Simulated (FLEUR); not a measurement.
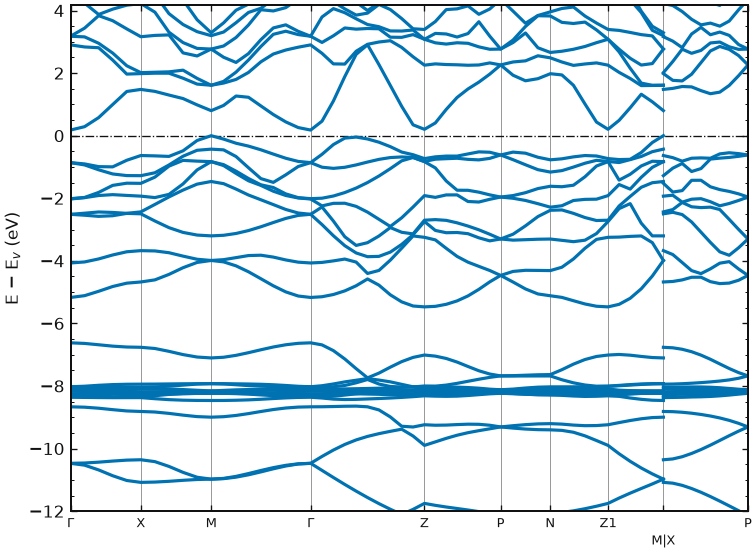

Band structure. Energies are counted from the top of the valence band.

Structure: CdAs2, space group I4_122, 6 atoms in the primitive cell; a = 8.038 Å, c = 4.726 Å (tetragonal axes).

FLEUR MaX-R8.1 (later development tree); PBEsol, all-electron, no spin polarisation, no spin-orbit coupling, 7×7×7 k mesh, Fermi-Dirac smearing of 0.05 eV.

Metal, semiconductor or insulator, and what is the gap?

Answer. The material is gapped. The gap along this path is 0.18 eV and indirect, from the valence-band top at M to the conduction-band bottom at Γ; the smallest direct gap is 0.80 eV, at M. At Z the lowest conduction band lies only 0.02 eV higher.

How many bands meet at the valence-band top?

Answer. The top valence level at M is a single band, not degenerate (spin aside).

What are the direct gaps at Z, X and Γ?

Answer. The direct gaps are 0.94 eV at Z, 2.11 eV at X and 1.04 eV at Γ.

How much do the top valence band and the lowest conduction band disperse along the path?

Answer. The top valence band spans 1.0 eV and the lowest conduction band 2.7 eV.

Spin-orbit coupling is left out, which matters for As. LDA, GGA and most meta-GGA functionals understate gaps. The cell is a database's computed one. In reduced coordinates of the cell that was run, X is (0, 0, 0.5), M is (−0.5, 0.5, 0.5), Z is (0.336, 0.336, −0.336), P is (0.25, 0.25, 0.25), N is (0, 0.5, 0) and Z1 is (−0.336, 0.664, 0.336).

The PBEsol band structure behind this (6 atoms in its input) took 21 min of wall time on 4 MPI ranks of Arm Neoverse V1. Launch command: `inpgen -f crystal.txt -profile fastHighL; mpirun -n 4 fleur_MPI -pe_per_kpt 1; mpirun -n 4 fleur_MPI -pe_per_kpt 1 (bands)`. The host was shared, so the time is rough.
